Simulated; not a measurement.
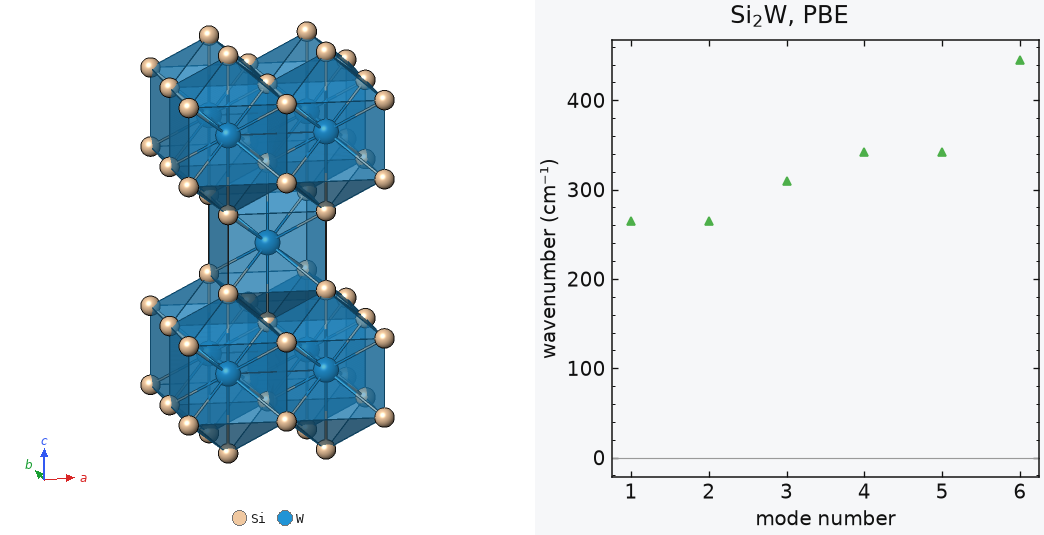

The plot gives the computed zone-centre optical phonon frequencies (the three acoustic modes are left out) for Si₂W, space group I4/mmm (No. 139). The conventional cell is drawn beside the plot.

Starting cell:
```yaml
crystal:
  lattice:
    - [-1.60174, 1.60174, 3.91199]
    - [1.60174, -1.60174, 3.91199]
    - [1.60174, 1.60174, -3.91199]
  atoms:
    - { symbol: Si, position: [0.33409, 0.33409, 0.00000] }
    - { symbol: Si, position: [0.66591, 0.66591, 0.00000] }
    - { symbol: W, position: [0.00000, 0.00000, 0.00000] }
```

How it was computed, with an electronic-structure code: harmonic phonon frequencies at the zone centre with atoms at rest in the given cell, without the long-range term of polar modes, the three translations left out, imaginary frequencies are negative; plane waves with PAW datasets, Γ-centred k mesh. Level: PBE, no spin polarisation.

wave cutoff 420 eV; k mesh 18×18×18; occupations Fermi–Dirac; smearing width 0.15 eV; pressure 5 GPa; phonon method linear response.

This calculation gives: highest mode 445.6 cm⁻¹ and lowest optical mode 264.7 cm⁻¹.

Now the cell is compressed by 2.4 % in volume, to 13.07 Å³/atom, with shape and atoms relaxed (pressure 11 GPa against 5). Predict the effect.

The highest mode rises from 445.6 to 460.3 cm⁻¹ (+3.3 %) and the lowest optical mode rises from 264.7 to 277.5 cm⁻¹ (+4.8 %). The shift of the highest mode amounts to a Grüneisen parameter of 1.35.

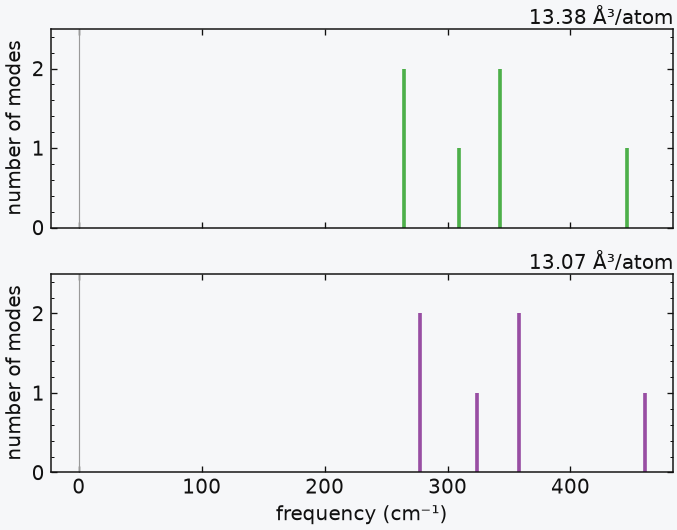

The two results together.

For both, limits of the calculation: metal sensitive to the k mesh.

Time and hardware: of two timed runs behind this (PBE phonon), the shorter needed 3.9 min of wall time and the longer 4.4 min, on one thread of Intel Xeon Platinum 8259CL (Skylake/Cascade Lake). Launch command: `dft run input.yaml --threads 1 --pin off --max-ram 3072MiB --backend cpu --events-out ev --progress --plain --runs-dir out`. The hosts were shared with other jobs. The program was a development build.
